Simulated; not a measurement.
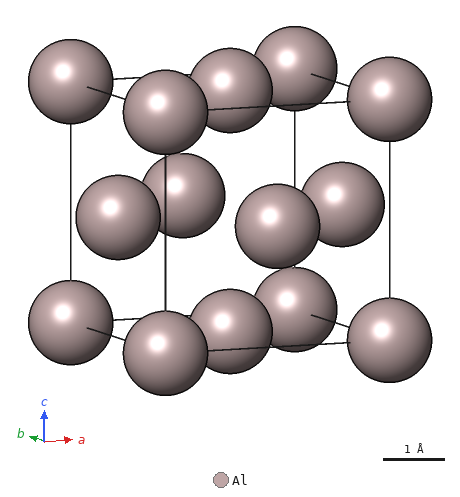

This is a symmetric starting cell of Al. Style: spheres-only. Shown: the conventional cell (4 times the calculation's cell), slightly off an axis. Lengths and directions refer to the drawn axes.

Theory: DFT PBEsol, scalar-relativistic, plane waves, PAW. (plane-wave cutoff 420 eV; k-point mesh 16 × 16 × 16; occupations gaussian; smearing width 0.1 eV; no spin polarisation)

Now this is done to it. The cell is strained by +0.3 % along b and −5.7 % across it (volume −10.8 %), the atoms keeping their fractional coordinates. No relaxation follows. The starting cell wasn't computed here and needn't be at equilibrium, so the pressure needn't be due to the change alone.

Question: What does the calculation give for the changed structure?

Answer: The pressure is 9.4 GPa (not all of it need come from the change, since the unchanged cell can be under pressure at this level too). The principal stresses (compression positive) are 4.9 GPa along b and 11.7 GPa across it. All forces vanish by symmetry. Near-neighbour distances before and after: Al–Al 2.862 → 2.699 to 2.786 Å. The space group (tolerance 0.01 Å) goes from Fm-3m (No. 225) to I4/mmm (No. 139).

The changed structure in the same view:

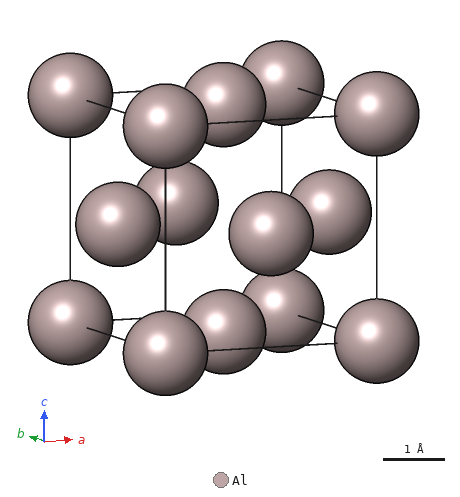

The PBEsol single point behind this needed 7.6 s of wall time on one thread (processor not recorded). Launch command: `dft run input.yaml --threads 1 --pin off --max-ram 1331MiB --backend cpu --events-out ev --progress --plain --runs-dir out`. The program was a development build.
